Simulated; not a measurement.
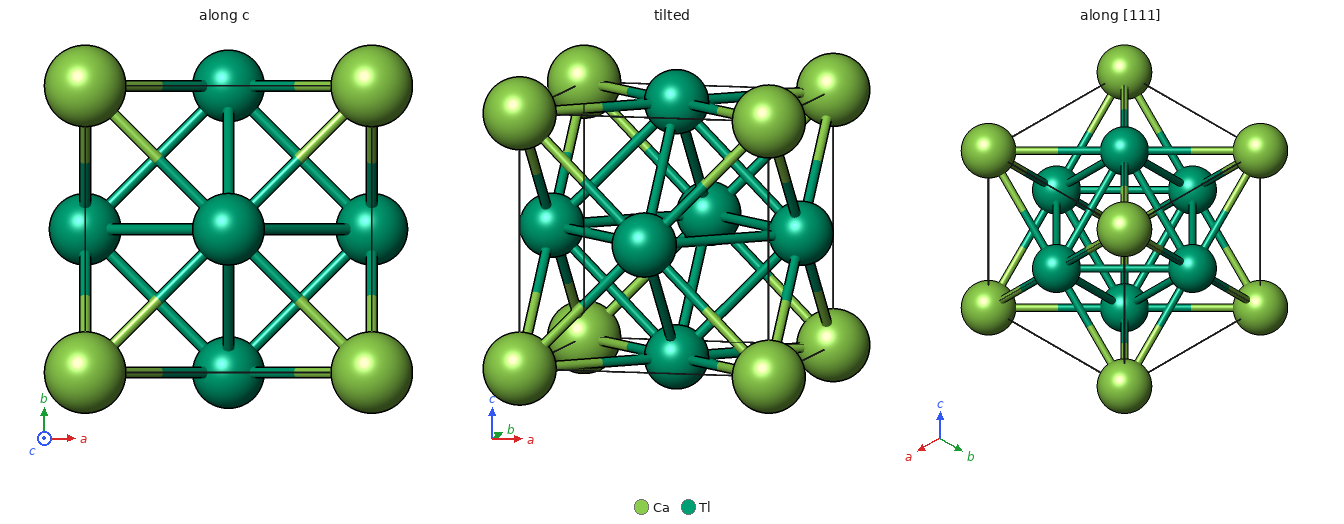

The figure gives a ball-and-stick picture of the atoms, viewed along the c axis, slightly off an axis and along [111]. Thin lines show the conventional unit cell, with boundary atoms drawn in all their periodic places.

The composition is CaTl$_{3}$.

What is the name of this structure type?

Cu₃Au (L1₂) type.

How far does the bonding extend?

The bonds build a three-dimensional framework.

Provenance: a structure based on an entry of the Crystallography Open Database. The cell was then strained or its atoms displaced on purpose. It was run through an electronic-structure code as a DFT input.

At this level of theory the cell isn't at rest (compressed, at 5 GPa), so its distances can differ from those at equilibrium, the more so the softer the solid.

Run time: the PBE single point behind this (4 atoms in its input) took 11 s (wall time) on one thread of Arm Neoverse V1. The host was shared with other jobs. The program was a development build.
